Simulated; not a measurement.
SnO: several calculations on one system

**1. Relaxation**

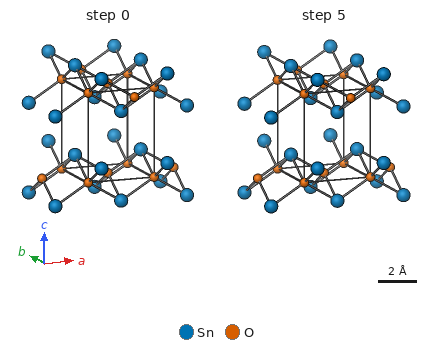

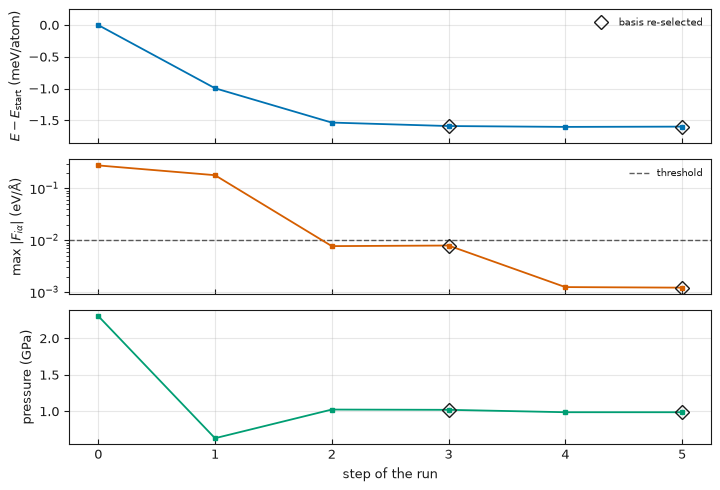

First and last geometry of a relaxation of crystalline SnO (built on the SnO-type type), with the history of the run. Style: ball-and-stick. Shown: the cell of the calculation, slightly off an axis.

Case: volume × 0.960.

These are results of an electronic-structure code, DFT PBE, scalar-relativistic, plane waves, PAW, not measurements.

The input:
```yaml
crystal:
  lattice:
    - [3.8340010183, 0.0, 0.0]
    - [0.0, 3.8340010183, 0.0]
    - [0.0, 0.0, 4.9522364937]
  atoms:
    - { symbol: Sn, position: [0.0, 0.5, 0.2324274753] }
    - { symbol: Sn, position: [0.5, 0.0, 0.7675725247] }
    - { symbol: O, position: [0.0, 0.0, 0.0] }
    - { symbol: O, position: [0.5, 0.5, 0.0] }
basis:
  ecutwfc: 420
  ecutrho_ratio: 4
kpoints:
  mp_grid: { grid: [10, 10, 8] }
hamiltonian:
  xc: pbe
scf:
  occupations: { method: gaussian, width: 0.05 }
output:
  forces: true
  stress: true
  eigenvalues: true
relax:
  f_tol: 0.01
  max_steps: 40
  cell: { stress_tol: 0.1, fix: [volume] }
```

Launched with:
```bash
dft run input.yaml --threads 2 --pin off --max-ram 2662MiB --backend cpu --events-out ev --progress --plain --runs-dir out
```

Question: Read the history and describe the run.

Answer: It converged. The largest moves relative to the cell, 0.019 Å, are those of Sn1 and Sn2. Sn2 goes along −c. O stays in place. The drawn cell changes at constant volume: a = b 3.834 → 3.853 Å (+0.5 %), c 4.952 → 4.903 Å (−1.0 %). Some distances before and after: Sn1–O3 2.236 → 2.248 Å. The space group stays P4/nmm (No. 129). After 3 accepted moves (5 points after the start) the energy has fallen by 1.6 meV per atom. The largest force component goes from 0.28 to 0.0012 eV/Å. Pressure: 2.31 GPa at the start and 0.99 GPa at the end. The SCF was repeated twice at an unchanged geometry on a basis and grid sized afresh for the cell, which shifted the energy by 0.1 meV per atom at most. The run took 29 s on 2 threads of Arm Neoverse V2 (shared host), peak memory 0.45 GiB.

| step | E − E(0), meV/atom | largest force component, eV/Å | pressure, GPa | note |
| --- | --- | --- | --- | --- |
| 0 | 0.00 | 0.2766 | 2.31 |  |
| 1 | -0.99 | 0.1795 | 0.63 |  |
| 2 | -1.53 | 0.0077 | 1.02 |  |
| 3 | -1.59 | 0.0079 | 1.02 | same geometry, new basis |
| 4 | -1.60 | 0.0013 | 0.99 |  |
| 5 | -1.60 | 0.0012 | 0.99 | same geometry, new basis |

Limits of the set-up: without a dispersion correction the spacing of layers or molecules that only dispersion holds together is unreliable.

**2. Relaxation**

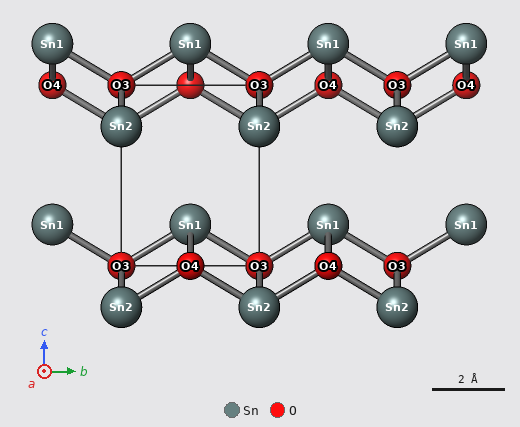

This is the input geometry for a relaxation of solid SnO (built on the SnO-type type). The picture is a ball-and-stick view of the cell of the calculation, repeated 1 × 2 × 1 with one cell outlined, seen along the a axis.

Case: volume × 0.980.

These are results of an electronic-structure code, DFT PBE, scalar-relativistic, plane waves, PAW, not measurements.

Input
```yaml
crystal:
  lattice:
    - [3.842290653, 0.0, 0.0]
    - [0.0, 3.842290653, 0.0]
    - [0.0, 0.0, 5.0336178153]
  atoms:
    - { symbol: Sn, position: [0.0, 0.5, 0.2287171844] }
    - { symbol: Sn, position: [0.5, 0.0, 0.7712828156] }
    - { symbol: O, position: [0.0, 0.0, 0.0] }
    - { symbol: O, position: [0.5, 0.5, 0.0] }
basis:
  ecutwfc: 420
  ecutrho_ratio: 4
kpoints:
  mp_grid: { grid: [10, 10, 8] }
hamiltonian:
  xc: pbe
scf:
  occupations: { method: gaussian, width: 0.05 }
output:
  forces: true
  stress: true
  eigenvalues: true
relax:
  f_tol: 0.01
  max_steps: 40
  cell: { stress_tol: 0.1, fix: [volume] }
```

Command:
```bash
dft run input.yaml --threads 2 --pin off --max-ram 2662MiB --backend cpu --events-out ev --progress --plain --runs-dir out
```

> Where does the relaxation end?

The largest moves relative to the cell, 0.019 Å, are those of Sn1 and Sn2. Sn1 goes along +c. O stays in place. The drawn cell changes at constant volume: a = b 3.842 → 3.860 Å (+0.5 %), c 5.034 → 4.986 Å (−0.9 %). Some distances before and after: Sn1–O3 2.240 → 2.251 Å. The space group stays P4/nmm (No. 129). The energy falls by 6.1 meV per cell of the calculation in 3 accepted moves (5 points after the start). The largest force component goes from 0.27 to 0.0018 eV/Å. Pressure: 1.74 GPa at the start and 0.47 GPa at the end. The SCF was repeated twice at an unchanged geometry on a basis and grid sized afresh for the cell, which shifted the energy by 0.2 meV per cell of the calculation at most.

Step by step:

```csv
step,"E − E(0), meV/atom","largest force component, eV/Å","pressure, GPa",note
0,0.00,0.2702,1.74,
1,-0.88,0.1809,0.12,
2,-1.44,0.0079,0.51,
3,-1.49,0.0081,0.51,"same geometry, new basis"
4,-1.51,0.0018,0.47,
5,-1.53,0.0018,0.47,"same geometry, new basis"
```

The end point in the same view:

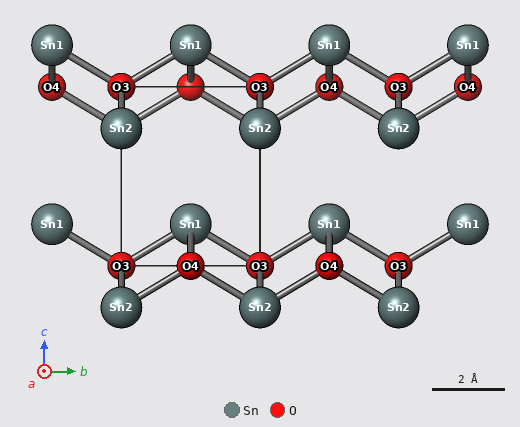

Limits of the set-up: without a dispersion correction the spacing of layers or molecules that only dispersion holds together is unreliable.

**3. A change**

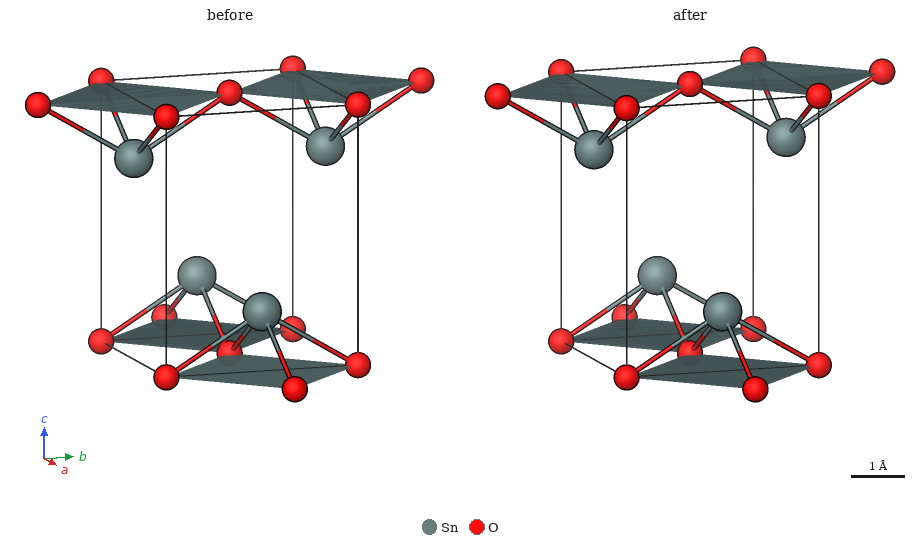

Left: crystalline SnO (built on the SnO-type type). Right: the same structure after one change, at the same scale. A polyhedral model of the cell of the calculation, seen slightly off an axis.

Theory: DFT PBE, scalar-relativistic, plane waves, PAW. Settings: plane-wave cutoff 420 eV; k-point mesh 10 × 10 × 8; occupations gaussian; smearing width 0.05 eV; no spin polarisation.

Q: What was changed?

A: The volume is changed by +4.0 %. The cell's shape and the atoms are relaxed at that volume.

Q: And its effect?

A: Energy change: +1.4 meV per atom. Pressure: 0.0 GPa before, −0.6 GPa after. The drawn cell changes as follows: a = b 3.868 → 3.880 Å (+0.3 %), c 5.068 → 5.240 Å (+3.4 %); the volume changes by +4.0 %. The largest moves relative to the cell, 0.039 Å, are those of Sn atoms. O stays in place. Some distances before and after: O–Sn 2.255 → 2.260 Å. The space group stays P4/nmm (No. 129).

Limits of the set-up: without a dispersion correction the spacing of layers or molecules that only dispersion holds together is unreliable.
